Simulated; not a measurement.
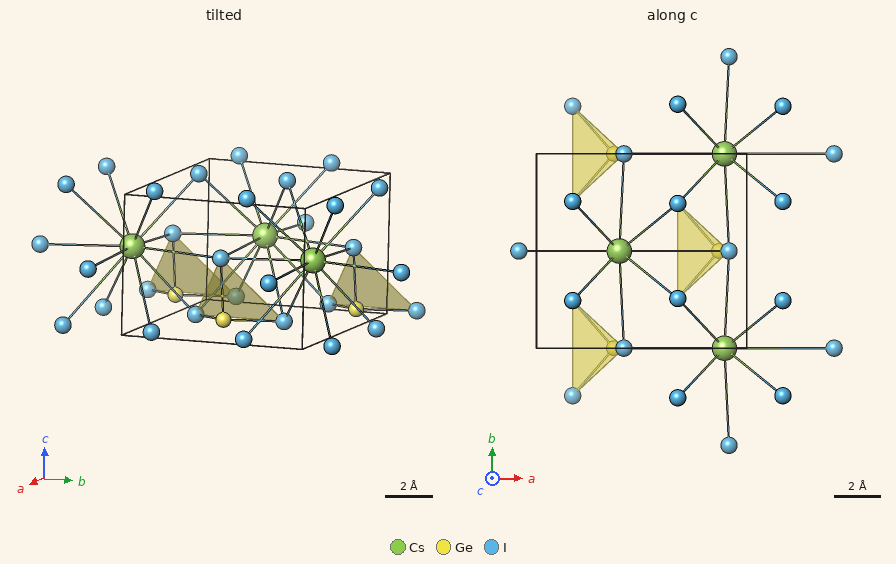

Polyhedral drawing of the structure, looking slightly off an axis and along the c axis. Lines trace the edges of the conventional unit cell. Some neighbours outside the box are added.

CsGeI3, space group Cm (No. 8), a = 9.163 Å, b = 8.458 Å, c = 6.101 Å, α = 90.00°, β = 93.21°, γ = 90.00°. The cell started as a structure listed in the Materials Project. The cell was then strained or its atoms displaced on purpose. An electronic-structure calculation with the program was run on it.

This one geometry was computed with an electronic-structure code (DFT, plane waves, PAW) at three levels of theory: HSE06, PBE and r2SCAN. It was relaxed with r2SCAN and then strained.

Q: How does the band gap change with the level of theory?

A: PBE: a gap of 1.28 eV, direct; r2SCAN: a gap of 1.46 eV, direct; HSE06: a gap of 1.86 eV, direct.

Q: Collect the results in a table.

A:
| level | cutoff (eV) | k-mesh of the run's cell | gap (eV) | pressure (GPa) |
| --- | --- | --- | --- | --- |
| HSE06 | 420 | 2×2×2 | 1.86 | 0.6 |
| PBE | 420 | 4×4×4 | 1.28 | 0.2 |
| r2SCAN | 500 | 4×4×4 | 1.46 | -0.3 |

Gaps are taken on the k-mesh or band path of each run.

Wall times with 5 atoms in the input: PBE single point, 8 s; r2SCAN single point, 17 s; HSE06 single point, 96 s. They ran on 4 threads of Arm Neoverse V1. The times give a sense of scale, and aren't a controlled comparison. The hosts were shared, so the times are rough. The program was a development build.
